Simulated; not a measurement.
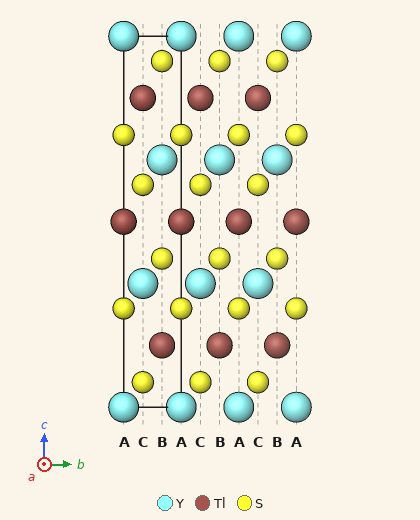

The picture looks along a close-packed row of the hexagonal mesh; c points upwards. The dashed lines mark the three columns A (0, 0), B (1/3, 2/3) and C (2/3, 1/3). The sequence starts with the first layer at or above the cell's origin.

YTlS2 (space group R-3m, No. 166). Coordinates: the input geometry of an electronic-structure calculation (not necessarily at equilibrium).

> Read off the stacking sequence over one period.

Y(A) – S(C) – Tl(B) – S(A) – Y(C) – S(B) – Tl(A) – S(C) – Y(B) – S(A) – Tl(C) – S(B) (twelve layers in 22.11 Å).

> How are the S layers alone stacked?

S layers alone: CABCAB, the cubic type.

> Which positions between or in the S layers do the other atoms fill?

Tl: three octahedral sites; Y: three octahedral sites, counted in one hexagonal cell.

Timing: the PBEsol single point behind this (4 atoms in its input) took 10 s on one thread (processor not recorded). The program was a development build.
